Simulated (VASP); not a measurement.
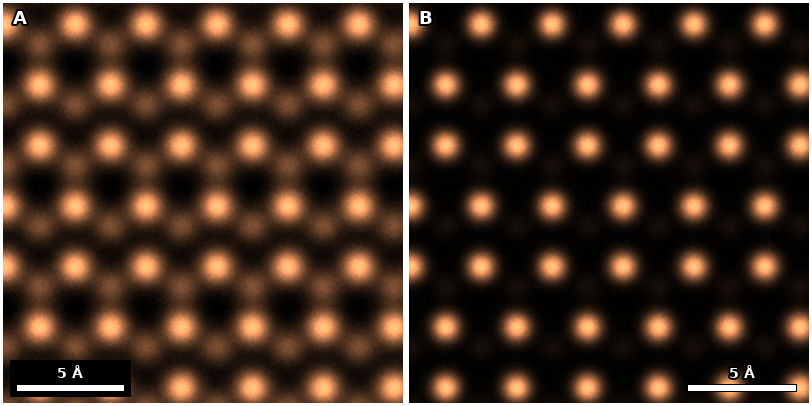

Two simulated images of the same area of TaP (I4_1md, No. 109) along [100], with a probe of 1.00 Å. One is incoherent Z contrast (Z^1.7 per atom), the other the projected potential of neutral atoms blurred by the probe (iDPC-like, thin sample). Brightness is counted from the darkest point of the image. Shot noise was added. Structure: coordinates from a relaxation with VASP Kohn-Sham DFT of a periodic cell, PBE, VASP PAW PBE potentials, gw in VASP 6.6.1.

Q: Which panel is which, and how can one tell?

B is the Z-contrast image and A the potential image. The columns of 1 P per repeat reach about 7 % of the brightest peak (1 Ta) in B but about 40 % in A, mainly since the potential grows much more slowly with atomic number. The P columns show clearly in A alone.

The PBE cell relaxation behind this (4 atoms in its input) took 47 min (wall time) on one MPI rank of Intel Xeon Platinum 8488C (Sapphire Rapids). The command was `mpirun -np 1 vasp_std > vasp.out`. The host was shared with other jobs.
